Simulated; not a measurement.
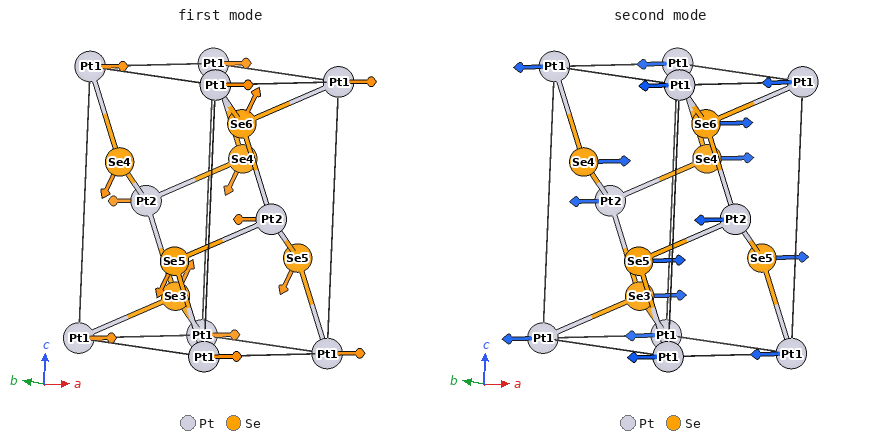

The system is PtSe₂ (P-3m1, No. 164; 6 atoms in the cell); the picture shows the reference structure; its two panels give the patterns of the first and the second mode as arrows. The energy is mapped over two normal modes frozen in (zone-centre modes of the 6-atom cell of this scan, which folds in the wave vector (0, 1/2, 0) of the primitive cell). First axis: amplitude of mode 4 (101 cm⁻¹), largest displacement. Second axis: amplitude of mode 14 (212 cm⁻¹), largest displacement. Nothing is relaxed (the cell and all other modes fixed). The grid has 7 × 7 points; 16 points were computed and 33 follow by symmetry. Points are written as (first, second). Energies: eV per cell, counted from the lowest grid point. Computed with an electronic-structure code, DFT PBE+D3(BJ), scalar-relativistic, plane waves, PAW. Settings: cutoff 420 eV, k-mesh 10×8×6 in the order of the run's cell vectors, gaussian smearing 0.15 eV, no spin polarisation.

Its coordinates:

```yaml
crystal:
  lattice:
    - [-3.77150, 0.00000, 0.00000]
    - [0.00000, 0.00000, -4.82192]
    - [0.00000, -6.53244, 0.00000]
  atoms:
    - { symbol: Pt, position: [0.00000, 0.00000, 0.00000] }
    - { symbol: Pt, position: [0.50000, 0.00000, 0.50000] }
    - { symbol: Se, position: [0.50000, 0.73448, 0.16667] }
    - { symbol: Se, position: [0.00000, 0.73448, 0.66667] }
    - { symbol: Se, position: [0.00000, 0.26552, 0.33333] }
    - { symbol: Se, position: [0.50000, 0.26552, 0.83333] }
```

Range: amplitude of mode 4 (101 cm⁻¹), largest displacement from −0.147 to 0.147 Å; amplitude of mode 14 (212 cm⁻¹), largest displacement from −0.098 to 0.098 Å.

Q: What landscape does the calculation give?

A: The lowest grid point is at (0.000 Å, 0.000 Å). No other kind of well shows on this grid. The highest grid point, (−0.147 Å, −0.098 Å), lies 0.662 eV above the lowest.

| second ↓, first → | −0.147 | −0.098 | −0.049 | 0.000 | 0.049 | 0.098 | 0.147 |
| --- | --- | --- | --- | --- | --- | --- | --- |
| 0.098 | 0.662 | 0.549 | 0.480 | 0.456 | 0.480 | 0.549 | 0.662 |
| 0.065 | 0.416 | 0.299 | 0.227 | 0.203 | 0.227 | 0.299 | 0.416 |
| 0.033 | 0.269 | 0.149 | 0.075 | 0.051 | 0.075 | 0.149 | 0.269 |
| 0.000 | 0.219 | 0.099 | 0.025 | 0.000 | 0.025 | 0.099 | 0.219 |
| −0.033 | 0.269 | 0.149 | 0.075 | 0.051 | 0.075 | 0.149 | 0.269 |
| −0.065 | 0.416 | 0.299 | 0.227 | 0.203 | 0.227 | 0.299 | 0.416 |
| −0.098 | 0.662 | 0.549 | 0.480 | 0.456 | 0.480 | 0.549 | 0.662 |

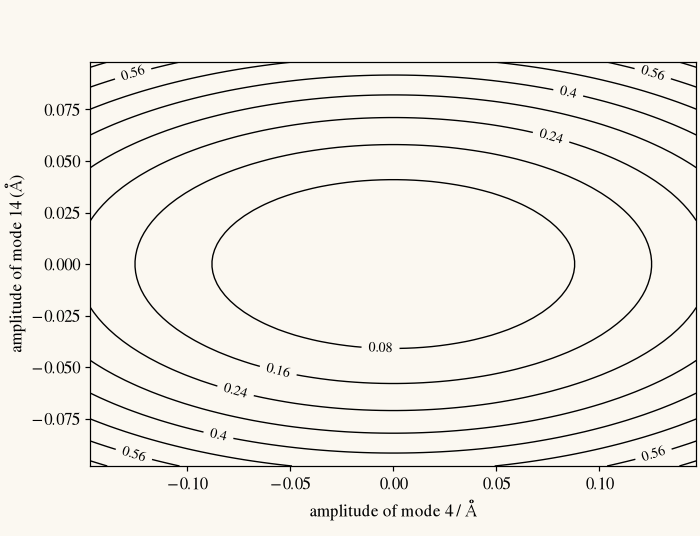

The picture shows contour lines labelled in eV. Between grid points the surface is interpolated.

Each point was launched as `dft run input.yaml --threads 2 --pin off --max-ram 4096MiB --backend cpu --events-out ev --progress --plain --runs-dir out`. The whole map (16 points run) took 27 min on 2 threads of Arm Neoverse N1, on a shared host.

PAW datasets: the set soft_1.
